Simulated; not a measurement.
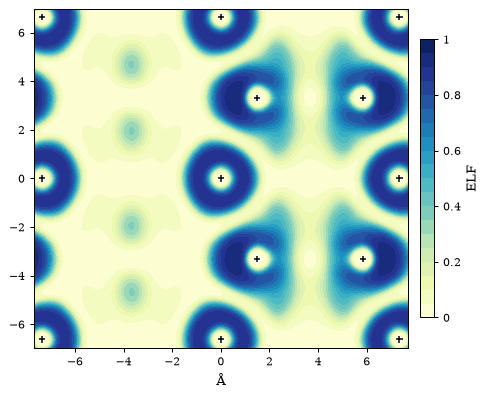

The ELF on a plane through atoms (crosses mark nuclei in the plane).

Level of theory: DFT, PAW plane waves, PBE.

Candidates:
A. InP, a = 5.96 Å, b = 5.96 Å, c = 5.96 Å, α = 90.00°, β = 90.00°, γ = 90.00°. Space group F-43m; built by placing these elements on a known structure type.
B. BAs, a = 4.81 Å, b = 4.81 Å, c = 4.81 Å, α = 90.00°, β = 90.00°, γ = 90.00°. Space group F-43m.
C. Cs₂P₃, a = 9.05 Å, b = 9.68 Å, c = 14.69 Å, α = 90.00°, β = 90.00°, γ = 90.00°. Space group Fmmm; built by placing these elements on a known structure type; computed pressure about 3 GPa in this cell.

Which system is this?

Answer. Candidate C: Cs₂P₃ on the (11̄0) plane of the conventional cell, which holds Cs and P. Cs–P (3.64 Å): the ELF is about 0.05 at the midpoint; no localised pair shows between them.

Cost: 3 timed runs behind this (inputs of 2 to 10 atoms) needed 21 s to 3.1 min of wall time each, on one thread (processor not recorded). The program was a development build.
